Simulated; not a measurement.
# Run report: BaTiO₃, single-point calculation (part 2 of 2)

Continued. System: BaTiO₃ (40 atoms in the cell). Method: DFT PBE, scalar-relativistic, plane waves, PAW, no spin polarisation; cutoff 420 eV, 2×2×2 k-mesh, Gaussian smearing of 0.05 eV. The structure derives from an entry of the Crystallography Open Database.

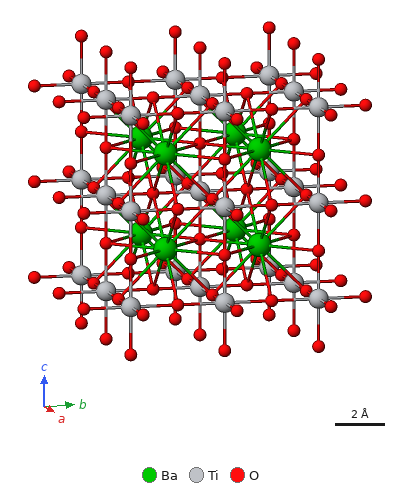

**Figure 1.** The input geometry (ball-and-stick view of the cell of the calculation, seen slightly off an axis; bonded neighbours outside the cell are drawn too). An atom can appear more than once, as a periodic image.

## What the program printed, continued
```
  k-point 1: bands = ["-46.3102", "-46.3102", "-46.3094", "-46.3094", "-46.3094", "-46.3094", "-46.3085", "-46.3085", "-22.5775", "-22.5775", "-22.5775", "-22.5775", "-22.5746", "-22.5746", "-22.5746", "-22.5746", "-22.5539", "-22.5539", "-22.5512", "-22.5512", "-22.5512", "-22.5512", "-22.5490", "-22.5490", "-22.5275", "-22.5275", "-22.5275", "-22.5275", "-22.5254", "-22.5254", "-22.5254", "-22.5254", "-14.3109", "-14.3109", "-14.2118", "-14.2118", "-14.2118", "-14.2118", "-14.1400", "-14.1400",
      "-6.6368", "-6.6368", "-6.5323", "-6.5323", "-6.5323", "-6.5323", "-5.9484", "-5.9484", "-5.8800", "-5.8800", "-5.8252", "-5.8252", "-5.8252", "-5.8252", "-5.8012", "-5.8012", "-5.7484", "-5.7484", "-5.7484", "-5.7484", "-5.7128", "-5.7128", "-5.7128", "-5.7128", "0.0500", "0.0500", "0.0500", "0.0500", "0.2126", "0.2126", "0.4905", "0.4905", "0.4905", "0.4905", "0.5200", "0.5200", "0.5200", "0.5200", "0.6100", "0.6100",
      "0.6100", "0.6100", "0.6436", "0.6436", "0.7098", "0.7098", "0.7098", "0.7098", "6.0054", "6.0054", "6.2268", "6.2268", "6.2268", "6.2268", "6.4630", "6.4630", "6.9209", "6.9209", "6.9209", "6.9209", "7.1043", "7.1043", "7.1043", "7.1043", "7.1410", "7.1410", "7.1701", "7.1701", "7.3096", "7.3096", "7.5874", "7.5874", "7.5874", "7.5874", "7.8291", "7.8291", "7.8291", "7.8291", "7.8463", "7.8463",
      "7.8463", "7.8463", "8.0394", "8.0394", "8.0394", "8.0394", "8.6968", "8.6968", "8.6968", "8.6968", "8.7601", "8.7601", "8.9359", "8.9359", "8.9359", "8.9359", "9.0124", "9.0124", "9.0124", "9.0124", "9.0777", "9.0777", "9.1961", "9.1961", "9.1961", "9.1961", "9.7674", "9.7674", "9.7674", "9.7674", "9.8005", "9.8005", "9.8005", "9.8005", "9.8354", "9.8354", "9.8354", "9.8354", "10.2462", "10.2462",
      "12.1197", "12.1197", "13.0027", "13.0027", "13.0027", "13.0027", "13.0544", "13.0544", "13.0544", "13.0544", "13.7802", "13.7802", "13.7802", "13.7802", "13.9041", "13.9041", "13.9041", "13.9041", "14.0920", "14.0920", "14.0920", "14.0920", "14.2045", "14.2045", "14.3229", "14.3229"]
  k-point 2: bands = ["-46.3098", "-46.3098", "-46.3098", "-46.3098", "-46.3089", "-46.3089", "-46.3089", "-46.3089", "-22.5760", "-22.5760", "-22.5760", "-22.5760", "-22.5529", "-22.5529", "-22.5529", "-22.5529", "-22.5522", "-22.5522", "-22.5522", "-22.5522", "-22.5503", "-22.5503", "-22.5503", "-22.5503", "-22.5499", "-22.5499", "-22.5499", "-22.5499", "-22.5265", "-22.5265", "-22.5265", "-22.5265", "-14.2620", "-14.2620", "-14.2620", "-14.2620", "-14.1762", "-14.1762", "-14.1762", "-14.1762",
      "-6.5315", "-6.5315", "-6.5315", "-6.5315", "-6.2707", "-6.2707", "-6.2707", "-6.2707", "-5.8659", "-5.8659", "-5.8659", "-5.8659", "-5.8062", "-5.8062", "-5.8062", "-5.8062", "-5.7657", "-5.7657", "-5.7657", "-5.7657", "-5.7279", "-5.7279", "-5.7279", "-5.7279", "0.1350", "0.1350", "0.1350", "0.1350", "0.3177", "0.3177", "0.3177", "0.3177", "0.4204", "0.4204", "0.4204", "0.4204", "0.5816", "0.5816", "0.5816", "0.5816",
      "0.6122", "0.6122", "0.6122", "0.6122", "0.7153", "0.7153", "0.7153", "0.7153", "6.1928", "6.1928", "6.1928", "6.1928", "6.8304", "6.8304", "6.8304", "6.8304", "7.0352", "7.0352", "7.0352", "7.0352", "7.1265", "7.1265", "7.1265", "7.1265", "7.2293", "7.2293", "7.2293", "7.2293", "7.2843", "7.2843", "7.2843", "7.2843", "7.6329", "7.6329", "7.6329", "7.6329", "7.7898", "7.7898", "7.7898", "7.7898",
      "7.8860", "7.8860", "7.8860", "7.8860", "8.1502", "8.1502", "8.1502", "8.1502", "8.2496", "8.2496", "8.2496", "8.2496", "8.8186", "8.8186", "8.8186", "8.8186", "9.2744", "9.2744", "9.2744", "9.2744", "9.3577", "9.3577", "9.3577", "9.3577", "9.3944", "9.3944", "9.3944", "9.3944", "9.7024", "9.7024", "9.7024", "9.7024", "9.7879", "9.7879", "9.7879", "9.7879", "9.8189", "9.8189", "9.8189", "9.8189",
      "12.9596", "12.9596", "12.9596", "12.9596", "13.0939", "13.0939", "13.0939", "13.0939", "13.3472", "13.3472", "13.3472", "13.3472", "13.5553", "13.5553", "13.5553", "13.5553", "13.9881", "13.9881", "13.9881", "13.9881", "14.0065", "14.0065", "14.0065", "14.0065", "14.7666", "14.7666"]
  k-point 3: bands = ["-46.3094", "-46.3094", "-46.3094", "-46.3094", "-46.3094", "-46.3094", "-46.3094", "-46.3094", "-22.5519", "-22.5519", "-22.5519", "-22.5519", "-22.5519", "-22.5519", "-22.5519", "-22.5519", "-22.5510", "-22.5510", "-22.5510", "-22.5510", "-22.5510", "-22.5510", "-22.5510", "-22.5510", "-22.5510", "-22.5510", "-22.5510", "-22.5510", "-22.5510", "-22.5510", "-22.5510", "-22.5510", "-14.2196", "-14.2196", "-14.2196", "-14.2196", "-14.2196", "-14.2196", "-14.2196", "-14.2196",
      "-6.3575", "-6.3575", "-6.3575", "-6.3575", "-6.3575", "-6.3575", "-6.3575", "-6.3575", "-5.8167", "-5.8167", "-5.8167", "-5.8167", "-5.8167", "-5.8167", "-5.8167", "-5.8167", "-5.8167", "-5.8167", "-5.8167", "-5.8167", "-5.8167", "-5.8167", "-5.8167", "-5.8167", "0.2784", "0.2784", "0.2784", "0.2784", "0.2784", "0.2784", "0.2784", "0.2784", "0.2784", "0.2784", "0.2784", "0.2784", "0.2784", "0.2784", "0.2784", "0.2784",
      "0.8440", "0.8440", "0.8440", "0.8440", "0.8440", "0.8440", "0.8440", "0.8440", "6.6007", "6.6007", "6.6007", "6.6007", "6.6007", "6.6007", "6.6007", "6.6007", "7.2535", "7.2535", "7.2535", "7.2535", "7.2535", "7.2535", "7.2535", "7.2535", "7.2535", "7.2535", "7.2535", "7.2535", "7.2535", "7.2535", "7.2535", "7.2535", "7.7815", "7.7815", "7.7815", "7.7815", "7.7815", "7.7815", "7.7815", "7.7815",
      "7.9719", "7.9719", "7.9719", "7.9719", "7.9719", "7.9719", "7.9719", "7.9719", "7.9719", "7.9719", "7.9719", "7.9719", "7.9719", "7.9719", "7.9719", "7.9719", "9.5885", "9.5885", "9.5885", "9.5885", "9.5885", "9.5885", "9.5885", "9.5885", "9.5885", "9.5885", "9.5885", "9.5885", "9.5885", "9.5885", "9.5885", "9.5885", "9.6871", "9.6871", "9.6871", "9.6871", "9.6871", "9.6871", "9.6871", "9.6871",
      "13.4439", "13.4439", "13.4439", "13.4439", "13.4439", "13.4439", "13.4439", "13.4439", "13.4630", "13.4630", "13.4630", "13.4630", "13.4630", "13.4630", "13.4630", "13.4630", "13.4630", "13.4630", "13.4630", "13.4630", "13.4630", "13.4630", "13.4630", "13.4630", "16.1800", "16.1800"]
```

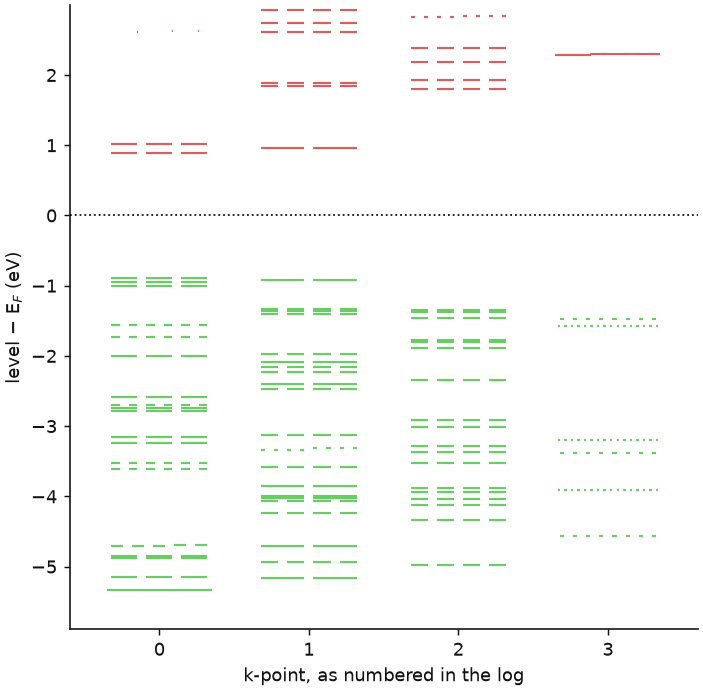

**Figure 2.** Kohn–Sham levels near the Fermi level (dotted) at the few k-points that the log prints; levels within 0.02 eV of each other stand side by side. Among these points the highest filled and lowest empty levels are 1.79 eV apart, which is the gap on the mesh.

The run was set up as follows.

## The input
```yaml
crystal:
  lattice:
    - [8.012, 0.0, 0.0]
    - [0.0, 8.012, 0.0]
    - [0.0, 0.0, 8.012]
  atoms:
    - { symbol: Ba, position: [0.25, 0.25, 0.25] }
    - { symbol: Ba, position: [0.25, 0.25, 0.75] }
    - { symbol: Ba, position: [0.25, 0.75, 0.25] }
    - { symbol: Ba, position: [0.25, 0.75, 0.75] }
    - { symbol: Ba, position: [0.75, 0.25, 0.25] }
    - { symbol: Ba, position: [0.75, 0.25, 0.75] }
    - { symbol: Ba, position: [0.75, 0.75, 0.25] }
    - { symbol: Ba, position: [0.75, 0.75, 0.75] }
    - { symbol: Ti, position: [0.0, 0.0, 0.0] }
    - { symbol: Ti, position: [0.0, 0.0, 0.5] }
    - { symbol: Ti, position: [0.0, 0.5, 0.0] }
    - { symbol: Ti, position: [0.0, 0.5, 0.5] }
    - { symbol: Ti, position: [0.5, 0.0, 0.0] }
    - { symbol: Ti, position: [0.5, 0.0, 0.5] }
    - { symbol: Ti, position: [0.5, 0.5, 0.0] }
    - { symbol: Ti, position: [0.5, 0.5, 0.5] }
    - { symbol: O, position: [0.25, 0.0, 0.0] }
    - { symbol: O, position: [0.25, 0.0, 0.5] }
    - { symbol: O, position: [0.25, 0.5, 0.0] }
    - { symbol: O, position: [0.25, 0.5, 0.5] }
    - { symbol: O, position: [0.75, 0.0, 0.0] }
    - { symbol: O, position: [0.75, 0.0, 0.5] }
    - { symbol: O, position: [0.75, 0.5, 0.0] }
    - { symbol: O, position: [0.75, 0.5, 0.5] }
    - { symbol: O, position: [0.0, 0.25, 0.0] }
    - { symbol: O, position: [0.0, 0.25, 0.5] }
    - { symbol: O, position: [0.0, 0.75, 0.0] }
    - { symbol: O, position: [0.0, 0.75, 0.5] }
    - { symbol: O, position: [0.5, 0.25, 0.0] }
    - { symbol: O, position: [0.5, 0.25, 0.5] }
    - { symbol: O, position: [0.5, 0.75, 0.0] }
    - { symbol: O, position: [0.5, 0.75, 0.5] }
    - { symbol: O, position: [0.0, 0.0, 0.25] }
    - { symbol: O, position: [0.0, 0.0, 0.75] }
    - { symbol: O, position: [0.0, 0.5, 0.25] }
    - { symbol: O, position: [0.0, 0.5, 0.75] }
    - { symbol: O, position: [0.5, 0.0, 0.25] }
    - { symbol: O, position: [0.5, 0.0, 0.75] }
    - { symbol: O, position: [0.5, 0.5, 0.25] }
    - { symbol: O, position: [0.5, 0.5, 0.75] }
basis:
  ecutwfc: 420
  fft_grid_basis: typed
kpoints:
  mp_grid: { grid: [2, 2, 2] }
hamiltonian:
  xc: pbe
  pseudopotentials: { kind: paw }
scf:
  occupations: { method: gaussian, width: 0.05 }
output:
  forces: true
  stress: false
  eigenvalues: true
  bader: false
  write_density: true
  volumetric_format: npy
```

Launched with:
```bash
dft run input.yaml --threads 4 --pin off --max-ram 10240MiB --backend cpu --events-out ev --progress --plain --runs-dir out
```

## Results in brief

- outcome: converged
- space group (tolerance 0.01 Å): Pm-3m (221)
- electrons treated: 320
- free energy: −81276.3722 eV
- Fermi energy: 11.164 eV
- gap on the k-point mesh: 1.79 eV
- largest force (length of the vector): under 0.001 eV/Å
- hardware: 4 threads of Arm Neoverse V2, 24 GiB of memory available, shared host
- wall time: 6.6 s (CPU time 24 s)
- peak memory: 2.1 GiB
